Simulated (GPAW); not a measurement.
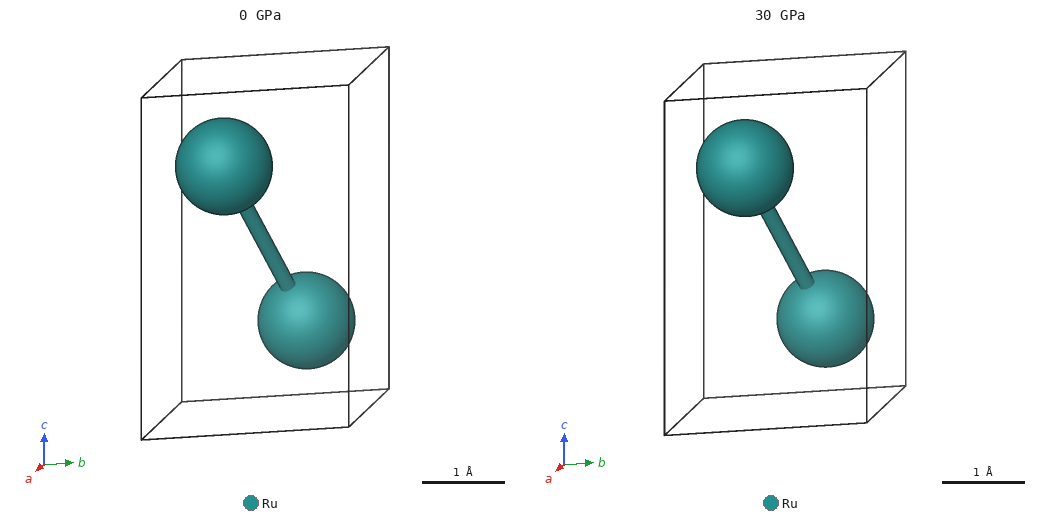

Ru, hexagonal close-packed (Mg type), space group P6₃/mmc (No. 194), relaxed (cell and atoms) under a series of hydrostatic pressures; the conventional cell is drawn at the lowest and the highest, to one scale (sticks follow a distance rule). The start was a structure as deposited in the Crystallography Open Database.

Alike in all runs: GPAW 26.7.0; functional PBEsol; potentials PAW data sets generated in the run's folder for this functional; cutoff 600 eV; k mesh 8 × 8 × 5 on the run's cell of 2 atoms; occupations fermi-dirac, width 0.05 eV; no spin polarisation; no spin-orbit coupling.

| pressure (GPa) | volume (Å³/atom) | a (Å) | c (Å) |
| --- | --- | --- | --- |
| 0.1 | 13.265 | 2.686 | 4.246 |
| 2.2 | 13.187 | 2.681 | 4.237 |
| 5.0 | 13.084 | 2.674 | 4.227 |
| 10.0 | ? | ? | ? |
| 20.0 | 12.605 | 2.640 | 4.178 |
| 30.0 | 12.333 | 2.620 | 4.149 |

**What equation of state do the given rows imply, and what volume does it predict for the missing row?**

The fit gives V0 = 13.27 Å³/atom, B0 = 345 GPa and B0′ = 4.7, which puts the volume at 10.0 GPa at 12.91 Å³/atom. The run gave volume 12.913 Å³/atom; a 2.662 Å; c 4.209 Å.

**Which axis yields most up to 30 GPa?**

The axes shrink nearly alike: a −2.5 %, c −2.3 %, against −7.0 % in volume.

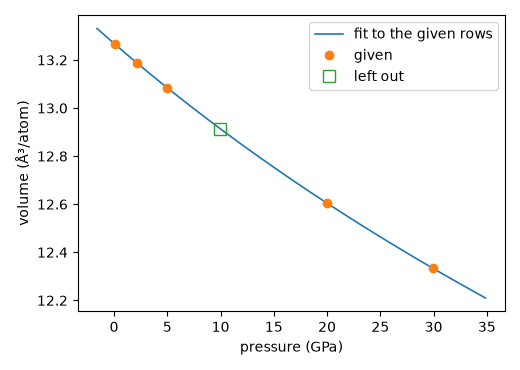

Volume against pressure, with the fit. The structure was kept in its own symmetry, so a change to another phase within this range wouldn't be seen.

Caveat: later steps reuse the first step's grids.

Run times: 6 timed runs behind this (PBEsol cell relaxation; inputs of 2 atoms) took 45 to 65 s of wall time each (median 55 s), on one thread of Arm Neoverse V2. The hosts were shared with other jobs, which can slow a run.
